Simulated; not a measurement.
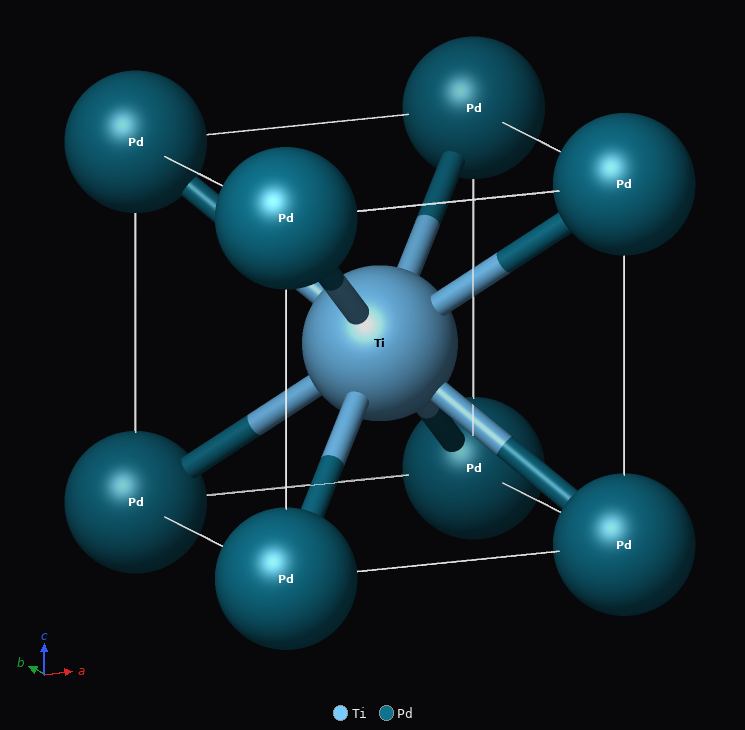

Crystal structure, ball-and-stick style, seen slightly off an axis. The conventional unit cell is outlined; an atom on or near a face, edge or corner is repeated at each equivalent position.

Bonds shown: Pd–Ti up to 2.93 Å (cut-off distances).

Q: What ratio of elements does the structure have?

A: TiPd. The cell holds 1 Ti, 1 Pd, counting shared atoms by their share.

Q: Which Bravais lattice does it have?

A: Primitive cubic.

Q: Which of the 230 space groups is it?

A: Pm-3m (No. 221), with Ti on 1b and Pd on 1a.

Q: Name the structure type.

A: Caesium chloride (CsCl, B2) type.

Q: What is the topology of the bonding, in broad terms?

A: The bonds build a three-dimensional framework.

Starting structure: a structure as deposited in the Crystallography Open Database. The cell was then strained or its atoms displaced on purpose. It went into a calculation with the program.

Time and hardware: the PBEsol phonon run behind this took 37 s of wall time on one thread of Arm Neoverse V2, with a peak memory of 0.74 GiB. The host was shared, so the time is rough. The program was a development build.
